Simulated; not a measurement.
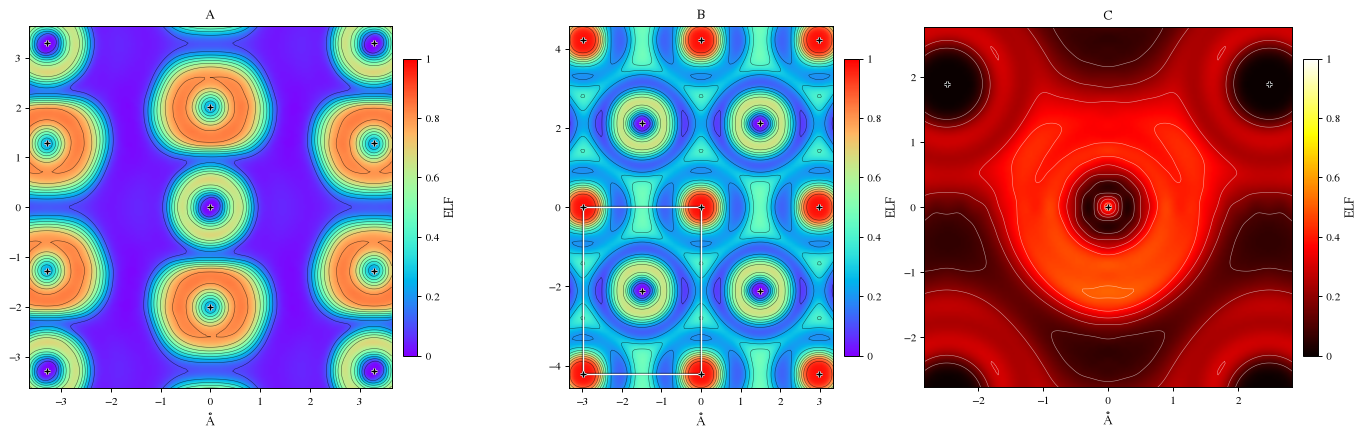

The electron localisation function of 3 systems, each on a plane through atoms (crosses mark nuclei in the plane).

The calculation used an electronic-structure code, Kohn-Sham DFT of a periodic cell, PBE, built-in PAW.

System 1: TiCo, the (11̄0) plane of the conventional cell. Space group Pm-3m; a structure from a database of computed crystals, not necessarily the ambient phase; spin-polarised.

```yaml
crystal:
  lattice:
    - [2.98611, 0.00000, 0.00000]
    - [0.00000, 2.98611, 0.00000]
    - [0.00000, 0.00000, 2.98611]
  atoms:
    - { symbol: Co, position: [0.50000, 0.50000, 0.50000] }
    - { symbol: Ti, position: [0.00000, 0.00000, 0.00000] }
```

System 2: InBi, the (010) plane of the conventional cell. Space group P4/nmm.

```
CELL_PARAMETERS angstrom
4.95890 0.00000 0.00000
0.00000 4.95890 0.00000
0.00000 0.00000 4.83960
ATOMIC_POSITIONS crystal
Bi 0.50000 0.00000 0.60820
Bi 0.00000 0.50000 0.39180
In 0.50000 0.50000 0.00000
In 0.00000 0.00000 0.00000
```

System 3: TiO$_{2}$, the (100) plane of the conventional cell. Space group Imma; a structure from a database of computed crystals, not necessarily the ambient phase.

```cif
data_structure
_symmetry_space_group_name_H-M 'P 1'
_symmetry_Int_Tables_number 1
_cell_length_a 5.9463
_cell_length_b 6.5747
_cell_length_c 6.5748
_cell_angle_alpha 90.000
_cell_angle_beta 90.000
_cell_angle_gamma 90.000
_cell_volume 257.05
loop_
_atom_site_label
_atom_site_type_symbol
_atom_site_fract_x
_atom_site_fract_y
_atom_site_fract_z
_atom_site_occupancy
Ti1 Ti 0.25000 0.75000 0.25000 1
Ti2 Ti 0.75000 0.25000 0.75000 1
Ti3 Ti 0.25000 0.25000 0.75000 1
Ti4 Ti 0.75000 0.75000 0.25000 1
Ti5 Ti 0.00000 0.25000 0.24525 1
Ti6 Ti 0.50000 0.75000 0.74524 1
Ti7 Ti 0.50000 0.25000 0.25476 1
Ti8 Ti 0.00000 0.75000 0.75476 1
O1 O 0.25015 0.25000 0.44508 1
O2 O 0.75015 0.75000 0.94508 1
O3 O 0.74985 0.25000 0.44508 1
O4 O 0.24985 0.75000 0.94508 1
O5 O 0.00000 0.05490 0.74962 1
O6 O 0.50000 0.55490 0.24962 1
O7 O 0.00000 0.44510 0.74962 1
O8 O 0.50000 0.94510 0.24962 1
O9 O 0.00000 0.55490 0.25038 1
O10 O 0.50000 0.05490 0.75038 1
O11 O 0.75015 0.25000 0.05492 1
O12 O 0.25015 0.75000 0.55492 1
O13 O 0.00000 0.94510 0.25038 1
O14 O 0.50000 0.44510 0.75038 1
O15 O 0.24985 0.25000 0.05492 1
O16 O 0.74985 0.75000 0.55492 1
```

Question: Match each panel to its system.

Answer: Panel A is system 3, TiO$_{2}$: the plane holds Ti and O. Ti–O (2.00 Å): the ELF peaks at about 0.85 in the valence shell of O, 0.6 Å from its nucleus, and is about 0.20 at the midpoint: no localised pair shows between them. Panel B is system 1, TiCo: the plane holds Co and Ti. Ti–Co (2.59 Å): the ELF is about 0.25 at the midpoint (no localised pair shows between them). Panel C is system 2, InBi: the plane holds Bi and In. In–Bi (3.12 Å): the ELF is about 0.40 at the midpoint.

Wall time of the runs: PBE single point (2 runs, 2 to 4 atoms), 1.9 to 5.2 s each on 2 threads; PBE band structure (12 atoms), 22 s on 4 threads. They ran on Arm Neoverse V2 or Intel Xeon Platinum 8259CL (Skylake/Cascade Lake). Launch command of the longest: `dft run input.yaml --threads 4 --pin off --max-ram 11264MiB --backend cpu --events-out ev --progress --plain --runs-dir out`. Each time covers all that its run computed. The hosts were shared, so the times are rough. The program was a development build.
